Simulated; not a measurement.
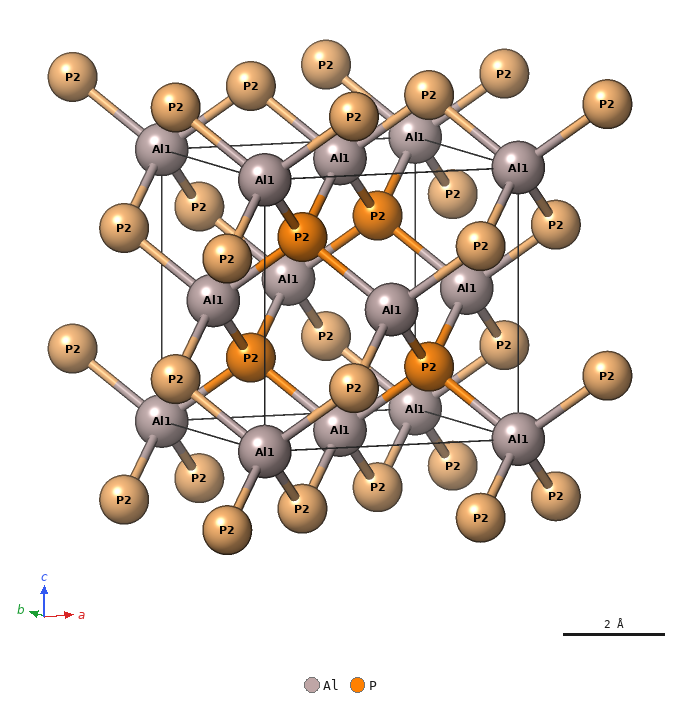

**Figure 1.** The input geometry (ball-and-stick view of the cell 4 times as large as that of the calculation, set on its symmetry axes, seen slightly off an axis; neighbours outside the cell are drawn fainter; atoms are numbered from 1 in the order of the input). An atom can appear more than once, as a periodic image. Near neighbours in the periodic cell (some may lie outside the picture): Al has 4 P at 2.36 Å; P has 4 Al at 2.36 Å.

# Geometry relaxation, with input and output: AlP

- system: AlP (F-43m, 2 atoms in the cell)
- method: DFT PBE, scalar-relativistic, plane waves, PAW, no spin polarisation

The structure derives from an entry of the Crystallography Open Database. Figures and captions count atoms from 1; the log counts them from 0 in places.

Output:
```
Engine: dft, x86_64-unknown-linux-gnu
Pseudopotentials: kind: paw
Pseudopotential: Al, paw, valence charge 3, recommended cutoff 420 eV (normal), Al.paw
Pseudopotential: P, paw, valence charge 5, recommended cutoff 420 eV (normal), P.paw
Functional definition: PBE
  parameter kappa = 0.804
  parameter beta = 0.06672455060314922
  exchange = pbe_x(kappa = kappa, mu = beta*pi^2/3)
  correlation = pbe_c(beta = beta)
Crystal: 2 atoms, lattice volume = 40.492 Å³
Basis set: ecut = 420 eV, 749 PW (Γ), exchange–correlation on 54×54×54 points (8 copies of the dense FFT grid, shifted against one another)
Bands: 8, of which v1, the nominal top of the filled ones, is band 4 counted from 1 (3 counted from 0)
Symmetry: 24 space group operations
Space group: F-43m (ITA 216), of the structure as read, at distance tolerance 3.4e-5 Å
k-points: 29 of 512 (time reversal used)
Non-local potential: Al, projectors of the file, l = 0: 2, l = 1: 2, l = 2: 1
Non-local potential: P, projectors of the file, l = 0: 2, l = 1: 2, l = 2: 2
PAW form: soft (Blöchl's): semilocal exchange-correlation on the pseudo side does not see the compensation charge
PAW one-centre angular grid: Al, 110 points (default); XC on 64 Gauss nodes
PAW one-centre angular grid: P, 110 points (default); XC on 64 Gauss nodes
Initial density: superposition of atomic densities (neutral atoms: chi_scale 0, normalization atom), corrected by the library's trained network
Initial wavefunctions: pseudopotential atomic-orbital guess
Functional: x = pbe(κ = 0.804, μ = 0.2195149727645171), c = pbe(β = 0.06672455060314922)
SCF iter   1: F=—  HF=-1294.432699 eV  |F-HF|=—  |Δ(HF+E_count)|=         —  Δρ=1.22e-3  dr2=9.77e-4  ethr=1.77e-3  ⟨swp⟩=6.4  Hψ=2242  notcnv=0
preconditioner: auto → none  [insulator: Δε(μ)=1.557 eV  Ē_g=9.995 eV  σ=0.020 eV  W_gap=1.00  n_scr=8 (ndim 8)  ℏωp=16.5 eV  f_vac=0.000  D(μ)=0.00/eV (n_scr^D=0)  ε∞_Penn≈3.7]
SCF iter   2: F=—  HF=-1294.432578 eV  |F-HF|=—  |Δ(HF+E_count)|=   1.21e-4  Δρ=3.67e-4  dr2=4.09e-5  ethr=1.22e-5  ⟨swp⟩=2.2  Hψ=666  notcnv=0
SCF iter   3: F=—  HF=-1294.432638 eV  |F-HF|=—  |Δ(HF+E_count)|=   6.01e-5  Δρ=1.51e-4  dr2=5.74e-6  ethr=5.11e-7  ⟨swp⟩=2.3  Hψ=346  notcnv=0
SCF iter   4: F=—  HF=-1294.432648 eV  |F-HF|=—  |Δ(HF+E_count)|=   9.96e-6  Δρ=1.46e-5  dr2=1.33e-7  ethr=7.18e-8  ⟨swp⟩=2.5  Hψ=349  notcnv=0
iter 5 did not close the SCF: its close was put off for the readings that it lacked (scf_convergence_deferred on its scf_iter line)
SCF iter   5: F=-1294.432648 eV  HF=-1294.432648 eV  |F-HF|=1.81e-10  |Δ(HF+E_count)|=   3.91e-8  Δρ=2.76e-6  dr2=3.50e-9  ethr=1.66e-9  ⟨swp⟩=2.3  Hψ=358  notcnv=0
SCF iter   6: F=-1294.432648 eV  HF=-1294.432648 eV  |F-HF|=2.59e-10  |Δ(HF+E_count)|=   1.54e-9  Δρ=9.63e-7  dr2=5.28e-10  ethr=4.38e-11  ⟨swp⟩=6.7  Hψ=1650  notcnv=0
SCF 1 converged in 6 iterations: F = -1294.432648 eV  dr2 = 5.28e-10
  greatest PAW one-centre occupation: 0.781 electrons in one spin orbital (limit 2), on the P atom at site 1 (counted from 0), in its partial waves of l = 0
relax step   1: F+E_penalty+E_count = -1294.43264841 eV  Δ(F+E_penalty+E_count) = +0.000e0 eV  max|allowed force component| = 1.943e-16 eV/Å  Δτ_max = 0.0000 Å  P = +2.742 GPa  Ω = 40.492 Å³  (6 SCF iters, dr2 threshold 1.00e-7 eV, accepted)
Crystal: 2 atoms, lattice volume = 41.426 Å³
Basis set: ecut = 420 eV, 869 PW (Γ), exchange–correlation on 54×54×54 points (8 copies of the dense FFT grid, shifted against one another)
Initial density: handed on by an earlier stage of this run
Initial wavefunctions: those handed on with the density
iter 1 solved again at ethr=1.32e-5 eV; its pass at ethr=3.10e-3 eV (dr2=1.06e-3 eV) is discarded
SCF iter   1: F=—  HF=-1294.442654 eV  |F-HF|=—  |Δ(HF+E_count)|=         —  Δρ=1.23e-3  dr2=1.05e-3  ethr=1.32e-5  ⟨swp⟩=2.2  Hψ=2353  notcnv=0
preconditioner: auto → none  [insulator: Δε(μ)=1.602 eV  Ē_g=9.886 eV  σ=0.020 eV  W_gap=1.00  n_scr=8 (ndim 8)  ℏωp=16.3 eV  f_vac=0.000  D(μ)=0.00/eV (n_scr^D=0)  ε∞_Penn≈3.7]
SCF iter   2: F=—  HF=-1294.442360 eV  |F-HF|=—  |Δ(HF+E_count)|=   2.94e-4  Δρ=4.52e-4  dr2=9.42e-5  ethr=1.32e-5  ⟨swp⟩=2.2  Hψ=352  notcnv=0
SCF iter   3: F=—  HF=-1294.442347 eV  |F-HF|=—  |Δ(HF+E_count)|=   1.33e-5  Δρ=1.28e-4  dr2=9.00e-6  ethr=1.18e-6  ⟨swp⟩=2.0  Hψ=321  notcnv=0
SCF iter   4: F=—  HF=-1294.442348 eV  |F-HF|=—  |Δ(HF+E_count)|=   9.55e-7  Δρ=2.79e-5  dr2=2.33e-7  ethr=1.12e-7  ⟨swp⟩=2.6  Hψ=356  notcnv=0
SCF iter   5: F=-1294.442348 eV  HF=-1294.442348 eV  |F-HF|=1.97e-9  |Δ(HF+E_count)|=   2.39e-7  Δρ=1.72e-6  dr2=1.40e-9  ethr=2.50e-9  ⟨swp⟩=10.7  Hψ=1798  notcnv=0
SCF 2 converged in 5 iterations: F = -1294.442348 eV  dr2 = 1.40e-9
  greatest PAW one-centre occupation: 0.780 electrons in one spin orbital (limit 2), on the P atom at site 1 (counted from 0), in its partial waves of l = 0
relax step   2: F+E_penalty+E_count = -1294.44234796 eV  Δ(F+E_penalty+E_count) = -9.700e-3 eV  max|allowed force component| = 4.510e-17 eV/Å  Δτ_max = 0.0000 Å  P = +0.688 GPa  Ω = 41.426 Å³  energy of the carried Pulay correction = -1.844e-4 eV  (5 SCF iters, dr2 threshold 2.00e-7 eV, accepted)
Crystal: 2 atoms, lattice volume = 41.748 Å³
iter 1 solved again at ethr=1.49e-6 eV; its pass at ethr=3.10e-3 eV (dr2=1.19e-4 eV) is discarded
SCF iter   1: F=—  HF=-1294.443041 eV  |F-HF|=—  |Δ(HF+E_count)|=         —  Δρ=4.12e-4  dr2=1.19e-4  ethr=1.49e-6  ⟨swp⟩=2.2  Hψ=2226  notcnv=0
preconditioner: auto → none  [insulator: Δε(μ)=1.626 eV  Ē_g=9.853 eV  σ=0.020 eV  W_gap=1.00  n_scr=8 (ndim 8)  ℏωp=16.3 eV  f_vac=0.000  D(μ)=0.00/eV (n_scr^D=0)  ε∞_Penn≈3.7]
SCF iter   2: F=—  HF=-1294.443007 eV  |F-HF|=—  |Δ(HF+E_count)|=   3.43e-5  Δρ=1.52e-4  dr2=1.08e-5  ethr=1.49e-6  ⟨swp⟩=2.1  Hψ=346  notcnv=0
SCF iter   3: F=—  HF=-1294.443005 eV  |F-HF|=—  |Δ(HF+E_count)|=   1.58e-6  Δρ=4.33e-5  dr2=1.06e-6  ethr=1.36e-7  ⟨swp⟩=2.1  Hψ=323  notcnv=0
SCF iter   4: F=-1294.443005 eV  HF=-1294.443005 eV  |F-HF|=2.40e-8  |Δ(HF+E_count)|=   1.08e-7  Δρ=9.57e-6  dr2=2.77e-8  ethr=2.50e-9  ⟨swp⟩=11.0  Hψ=1838  notcnv=0
SCF 3 converged in 4 iterations: F = -1294.443005 eV  dr2 = 2.77e-8
relax step   3: F+E_penalty+E_count = -1294.44300516 eV  Δ(F+E_penalty+E_count) = -6.572e-4 eV  max|allowed force component| = 4.973e-17 eV/Å  Δτ_max = 0.0000 Å  P = +0.031 GPa  Ω = 41.748 Å³  energy of the carried Pulay correction = -2.471e-4 eV  (4 SCF iters, dr2 threshold 2.00e-7 eV, accepted)
Initial wavefunctions: pseudopotential atomic-orbital guess (no wavefunctions were taken with the density)
iter 1 solved again at ethr=1.23e-7 eV; its pass at ethr=3.10e-3 eV (dr2=9.84e-6 eV) is discarded
SCF iter   1: F=—  HF=-1294.443299 eV  |F-HF|=—  |Δ(HF+E_count)|=         —  Δρ=2.43e-5  dr2=5.80e-8  ethr=1.23e-7  ⟨swp⟩=3.1  Hψ=3009  notcnv=0
preconditioner: auto → none  [insulator: Δε(μ)=1.631 eV  Ē_g=9.855 eV  σ=0.020 eV  W_gap=1.00  n_scr=8 (ndim 8)  ℏωp=16.3 eV  f_vac=0.000  D(μ)=0.00/eV (n_scr^D=0)  ε∞_Penn≈3.7]
SCF iter   2: F=—  HF=-1294.443299 eV  |F-HF|=—  |Δ(HF+E_count)|=   4.10e-7  Δρ=1.27e-5  dr2=1.44e-8  ethr=7.25e-10  ⟨swp⟩=2.3  Hψ=366  notcnv=0
SCF iter   3: F=—  HF=-1294.443299 eV  |F-HF|=—  |Δ(HF+E_count)|=   1.69e-7  Δρ=2.96e-6  dr2=1.95e-9  ethr=1.80e-10  ⟨swp⟩=2.0  Hψ=352  notcnv=0
SCF iter   4: F=—  HF=-1294.443299 eV  |F-HF|=—  |Δ(HF+E_count)|=   8.91e-9  Δρ=3.42e-7  dr2=2.48e-11  ethr=2.44e-11  ⟨swp⟩=2.0  Hψ=352  notcnv=0
SCF iter   5: F=-1294.443299 eV  HF=-1294.443299 eV  |F-HF|=9.55e-12  |Δ(HF+E_count)|=  8.55e-11  Δρ=1.21e-7  dr2=2.51e-12  ethr=1.00e-12  ⟨swp⟩=6.8  Hψ=1179  notcnv=0
SCF 4 converged in 5 iterations: F = -1294.443299 eV  dr2 = 2.51e-12
relax step   4: F+E_penalty+E_count = -1294.44329872 eV  Δ(F+E_penalty+E_count) = -2.936e-4 eV  max|allowed force component| = 6.592e-17 eV/Å  Δτ_max = 0.0000 Å  P = +0.044 GPa  Ω = 41.748 Å³  stress off target by 4.39e-2 GPa  SCF on the basis re-selected at this cell (its energy is not comparable with the rows above)  (5 SCF iters)
```

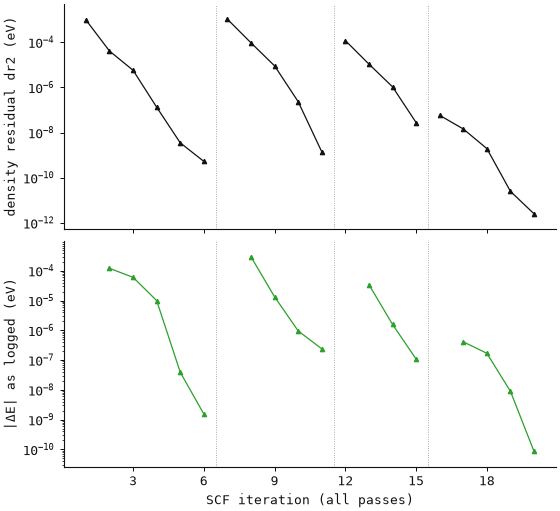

**Figure 2.** Convergence of the self-consistent field: density residual dr2 and size of the energy change against the SCF iteration. The dotted lines part the SCF passes of the relaxation: geometry steps, rejected trials and re-solves on a re-selected basis. The passes take 6, 5, 4 and 5 iterations.

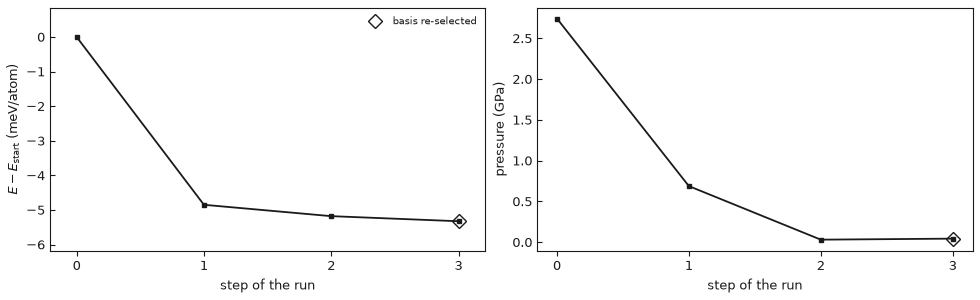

**Figure 3.** Progress of the relaxation, step by step (the first geometry is step 0 here and step 1 in the log).

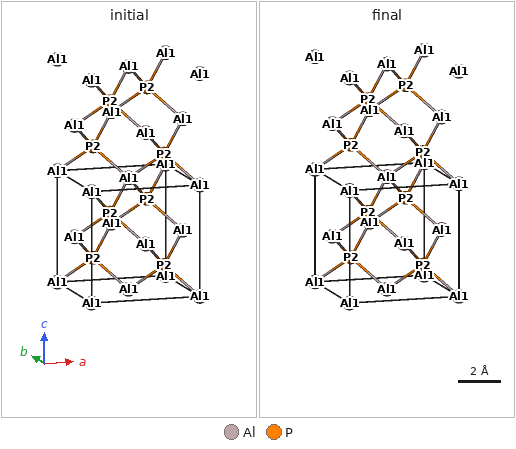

**Figure 4.** Before (left) and after (right) the relaxation, at one scale (ball-and-stick view of the cell 4 times as large as that of the calculation, set on its symmetry axes, repeated 1 × 1 × 2, seen slightly off an axis). Over 2 geometry steps the energy falls by 5.2 meV per atom. All forces vanish by symmetry, so only the cell relaxes. Pressure: 2.74 GPa at the start and 0.04 GPa at the end. No atom moves by more than 0.005 Å relative to the cell. Cell: a = b = c 5.451 → 5.507 Å (+1.0 %). Volume +3.1 %. Among the contacts that change: Al1–P2 2.360 → 2.385 Å. The space group stays F-43m (No. 216). A last SCF at the same geometry on a re-selected plane-wave basis shifts the energy by −0.1 meV per atom. (Atoms are counted from 1 in the order of the input.)

```
basis re-selected at this cell: Δ(F+E_penalty+E_count) = -2.936e-4 eV, ΔP = +0.013 GPa vs the last step (what re-selecting the basis moved, of the pressure what is left beyond the Pulay correction that the steps carried, after the strain that the cell walked since its last selection, with what the two solves' SCF thresholds leave and, on support functions, any second-order correction that the steps lacked; it is no measure of the basis error at this ecutwfc). This SCF's stress stands 4.39e-2 GPa from its target on what of the cell is left free (relax.cell.stress_tol is 5.00e-2 GPa) and its largest allowed force component is 6.59e-17 eV/Å (relax.f_tol is 5.00e-3 eV/Å): within both
SCF converged after 5 iterations
Free energy (F): -1294.443299 eV
Harris-Foulkes:  -1294.443299 eV  (|F-HF|=9.55e-12)
Internal energy: -1294.443299 eV  (E = F + TS)
E sigma→0 (E₀):  -1294.443299 eV
Fermi energy:    5.616746 eV
--- Per-component energies (eV) ---
  E_band       = 3.373885
  E_kinetic    = 93.127261
  E_local      = -84.095706  (includes V_loc(G=0)·N_el)
  E_nonlocal   = 44.434850
  E_hartree    = 25.455955
  E_xc         = -101.261567
  E_vxc        = -89.700649  (∫ρ·V_xc dr)
  E_paw        = -1036.838561  (= ΣΔE_a)
  E_vpaw       = -11.303790  (= ΣTr[D̂ρ^β])
  E_aug_tail   = 0.000001  (compensation charges beyond the density's cutoff)
  E_ewald      = -235.265533
  E_smearing   = -0.000000  (= −TS)
  E_closure    = -0.000000  (closes the sum)
  Σ components = -1294.443299   (vs F -1294.443299, Δ=0.00e0)
--- Forces (eV/Å), atoms counted from 1 ---
  atom   1  Al     0.00000000    -0.00000000    -0.00000000
  atom   2  P     -0.00000000     0.00000000     0.00000000
  max |Σ_I F_I| component: 6.01e-17 eV/Å
--- Stress (GPa, compression-positive) ---
        0.043867       0.000000       0.000000
        0.000000       0.043867       0.000000
        0.000000       0.000000       0.043867
  P = ⅓ Tr σ = 0.0439 GPa (0.439 kbar)
--- Band table (eV; the first three rows and the last of 29) ---
  k-point 0: bands = ["-6.5537", "4.8012", "4.8012", "4.8012", "7.8908", "9.3284", "9.3284", "9.3284"]
  k-point 1: bands = ["-6.3865", "3.5876", "4.6571", "4.6571", "8.3641", "9.6041", "9.6041", "9.7917"]
  k-point 2: bands = ["-5.9170", "1.6764", "4.3697", "4.3697", "8.0282", "9.9116", "9.9116", "11.5724"]
  k-point 28: bands = ["-4.2564", "-0.0481", "1.7288", "2.0766", "9.1177", "10.6137", "10.9232", "11.0936"]
--- Relaxed structure (3 steps of the walk, 3 accepted, 1 SCFs on fresh bases) ---
  F+E_penalty+E_count = -1294.44329872 eV   max|allowed force component| = 6.592e-17 eV/Å   (the final SCF, on the basis selected at the relaxed cell)
  cell:  # Å, volume = 41.7482 Å³
    - [1.4776578895397214e-33, 2.753400579312956, 2.753400579312956]
    - [2.753400579312956, 3.0572232197373542e-33, 2.753400579312956]
    - [2.753400579312956, 2.753400579312956, 1.7324264911845008e-33]
  atoms:
    - { symbol: Al, position: [-6.065271946183736e-34, 6.418588758582788e-34, 6.771905570981842e-34] }
    - { symbol: P, position: [0.24999999999999997, 0.24999999999999997, 0.24999999999999997] }
```

Trajectory as extended XYZ (Å, eV, eV/Å), 4 frames, from step=1 to step=4:
```
2
Lattice="0.0000 2.7255 2.7255 2.7255 0.0000 2.7255 2.7255 2.7255 0.0000" Properties=species:S:1:pos:R:3:forces:R:3 step=1 energy=-1294.43265 pressure_GPa=2.74
Al    0.0000    0.0000    0.0000    0.0000   0.0000   0.0000
P     1.3627    1.3627    1.3627    0.0000   0.0000   0.0000
2
Lattice="0.0000 2.7463 2.7463 2.7463 0.0000 2.7463 2.7463 2.7463 0.0000" Properties=species:S:1:pos:R:3:forces:R:3 step=2 energy=-1294.44235 pressure_GPa=0.69
Al    0.0000    0.0000    0.0000    0.0000   0.0000   0.0000
P     1.3731    1.3731    1.3731    0.0000   0.0000   0.0000
2
Lattice="0.0000 2.7534 2.7534 2.7534 0.0000 2.7534 2.7534 2.7534 0.0000" Properties=species:S:1:pos:R:3:forces:R:3 step=3 energy=-1294.44301 pressure_GPa=0.03
Al    0.0000    0.0000    0.0000    0.0000   0.0000   0.0000
P     1.3767    1.3767    1.3767    0.0000   0.0000   0.0000
2
Lattice="0.0000 2.7534 2.7534 2.7534 0.0000 2.7534 2.7534 2.7534 0.0000" Properties=species:S:1:pos:R:3:forces:R:3 step=4 energy=-1294.44330 pressure_GPa=0.04
Al    0.0000    0.0000    0.0000    0.0000   0.0000   0.0000
P     1.3767    1.3767    1.3767    0.0000   0.0000   0.0000
```

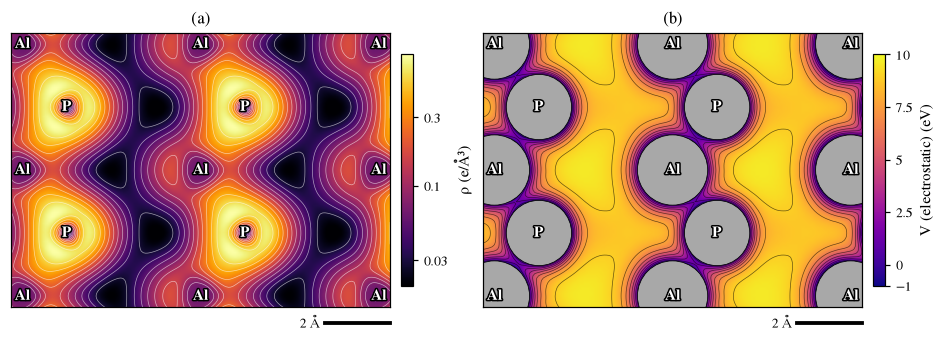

**Figure 5.** (a) valence electron density; (b) electrostatic potential energy of an electron on the (110) plane of the conventional cell. Grey discs, where drawn, cover atomic cores. Atoms in the plane: Al and P. Al–P (2.38 Å): ρ is about 0.51 e/Å³ halfway. Away from the nuclei the density in this plane falls to 0.02 e/Å³ at its lowest. Outside the cores the potential energy rises away from the atoms and is highest about 2.4 Å from the nearest atoms; outside the discs it spans about 10 eV, and its zero is arbitrary. In a PAW calculation such maps are meaningful between the atoms, not at the nuclei.

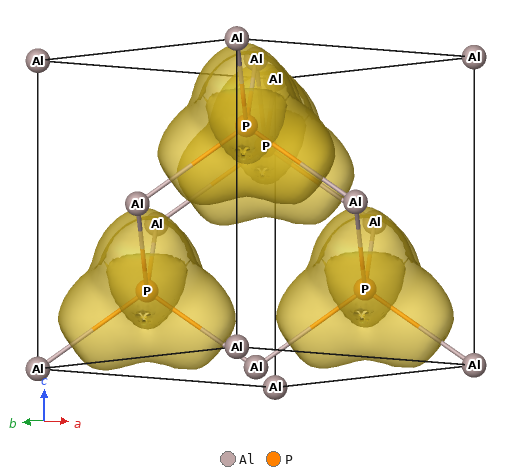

**Figure 6.** Isosurface of the electron localisation function at 0.7 (yellow), seen at an oblique angle. Only the valence region is drawn (cores and ρ < 0.01 e/Å³ removed). Sticks mark near contacts. The outline is the cell set on symmetry axes. Along the contacts the grid gives the following. Al–P (2.38 Å): the ELF peaks at about 0.95 between the atoms (localised, shared-pair bonding).

The run was set up as follows.

Input:
```yaml
crystal:
  lattice:
    - [0.0, 2.7255, 2.7255]
    - [2.7255, 0.0, 2.7255]
    - [2.7255, 2.7255, 0.0]
  atoms:
    - { symbol: Al, position: [0.0, 0.0, 0.0] }
    - { symbol: P, position: [0.25, 0.25, 0.25] }
basis:
  ecutwfc: 420
kpoints:
  mp_grid: { grid: [8, 8, 8] }
hamiltonian:
  xc: pbe
scf:
  occupations: { method: gaussian, width: 0.02 }
output:
  forces: true
  stress: true
  eigenvalues: true
  write_density: true
  write_potential: true
  elf: true
  volumetric_format: npy
relax:
  adjacent_minimum: "off"
  f_tol: 0.005
  max_steps: 80
  cell: { stress_tol: 0.05 }
```

Launched with:
```bash
dft run input.yaml --threads 4 --pin off --max-ram 11264MiB --backend cpu --events-out ev --progress --plain --runs-dir out
```

Summary:

```csv
quantity,value
outcome,converged
space group (tolerance 0.01 Å),F-43m (216)
electrons treated,8
free energy,−1294.4433 eV
Fermi energy,5.617 eV
gap on the k-point mesh,1.63 eV
pressure,0.04 GPa
final volume,41.75 Å³
largest force (length of the vector) at the end,under 0.001 eV/Å
final cell,"a = 3.894 Å, b = 3.894 Å, c = 3.894 Å, α = 60.00°, β = 60.00°, γ = 60.00°"
hardware,"4 threads of Intel Xeon @ 2.50GHz (Skylake/Cascade Lake), 32 GiB of memory available, shared host"
wall time,2.8 s (CPU time 8.6 s)
peak memory,0.38 GiB
```
